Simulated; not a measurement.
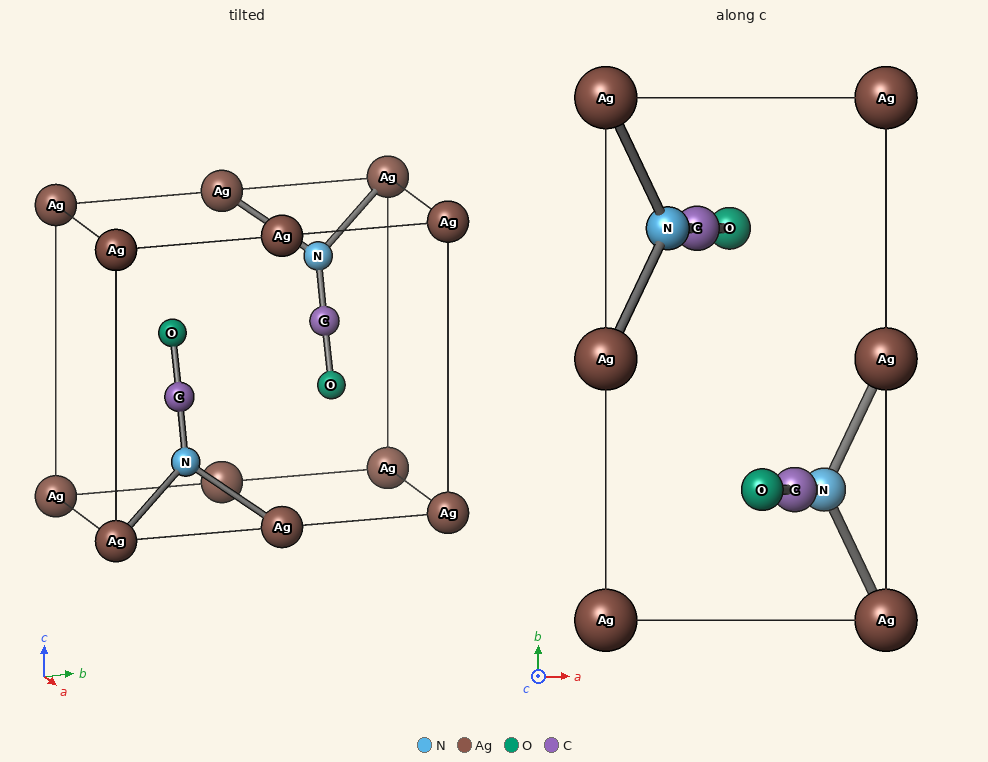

This ball-and-stick model is shown slightly off an axis and along the c axis. Lines trace the edges of the conventional unit cell. Cell: a = 3.46 Å, b = 6.45 Å, c = 5.54 Å, α = 90.00°, β = 90.00°, γ = 90.00°.

Note that this is a structure as deposited in the Crystallography Open Database, scaled to 103.9 % of the listed volume, and that it hasn't been relaxed. A calculation with the program used it as input.

**What can be read from this drawing?**

Formula: AgCNO. The structure has P2_1/m (No. 11) symmetry and a primitive monoclinic lattice. Counting shared atoms by their share gives 2 Ag, 2 C, 2 N, 2 O, or 8 atoms. The coordination shell of N holds two Ag and one C (about 2.1 Å to Ag, 1.2 Å to C). Ag is linked to two N in a linear arrangement at about 2.1 Å. O bonds to one C at about 1.2 Å. Around each C lies one N and one O in a linear arrangement (about 1.2 Å to N, 1.2 Å to O). The bonds build AgCNO chains along [010].

Method used: unnamed code, DFT, PAW plane waves, HSE06. It ran with a plane-wave cutoff of 420 eV, k-points about 0.57 Å⁻¹ apart, Fermi-Dirac smearing of 0.1 eV, no spin polarisation.

**What is the band gap, if any?**

An insulator at this level, with a gap of 4.32 eV on the k-mesh.

**What are the atomic charges by Bader's partition?**

Ag +0.66 e; C +2.07 e; N -1.46 e; O -1.27 e.

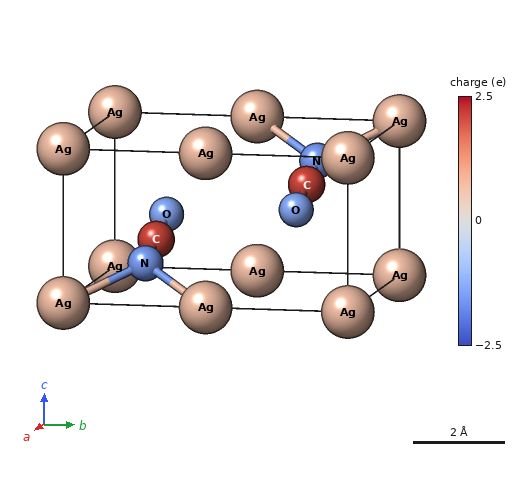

The atoms coloured by those charges. The run's cell of 8 atoms is drawn, so axes and origin can differ from the first picture.

**Is this the optimised geometry for these settings?**

No. The largest force is 0.79 eV/Å, on N and O. The pressure is -1.2 GPa. The stress isn't hydrostatic: its largest component is 4.2 GPa in size.

The run behind this (8 atoms in its input) took 2.3 min (wall time) on 2 threads (processor not recorded). The program was a development build.
